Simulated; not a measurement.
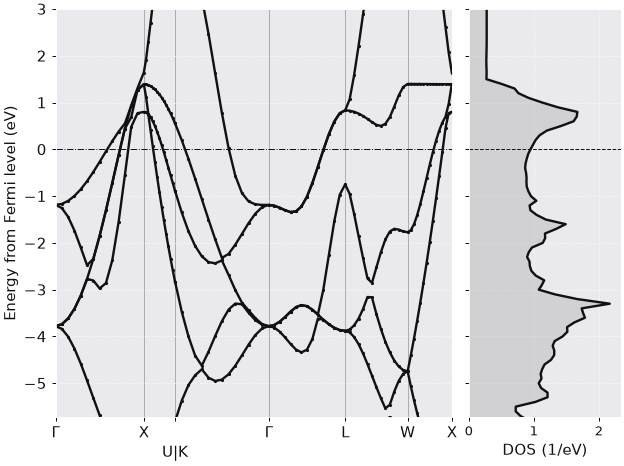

Band structure and density of states. Energies are counted from the Fermi level.

Q: Which of these calculations gave it?
A. WS2, space group P6_3/mmc, 6 atoms in the cell; PBE
B. Ir, space group Fm-3m (No. 225), 1 atom in the cell; PBE
C. Fe2O3, space group C2/c, 10 atoms in the cell; PBE

A: B. A metal: 4 bands cross the Fermi level along this path. Bands cross the Fermi level on Γ–X, X–U, K–Γ, Γ–L and W–X, and not on L–W. At W the nearest levels lie 1.77 eV below and 1.40 eV above the Fermi level. A face-centred cubic lattice: the path Γ–X–U|K–Γ–L–W–X runs through the special points of its Brillouin zone.

DFT PBE, scalar-relativistic, plane waves, PAW, no spin polarisation, 18×18×18 k mesh, 420 eV cutoff.

Spin-orbit coupling is left out, which matters for Ir.

Time and hardware: 3 timed runs behind this took 11 s to 7.2 min of wall time each, on 1 to 2 threads of Arm Neoverse V1 or Intel Xeon 6975P-C (Granite Rapids). The hosts were shared, and the program was a development build.
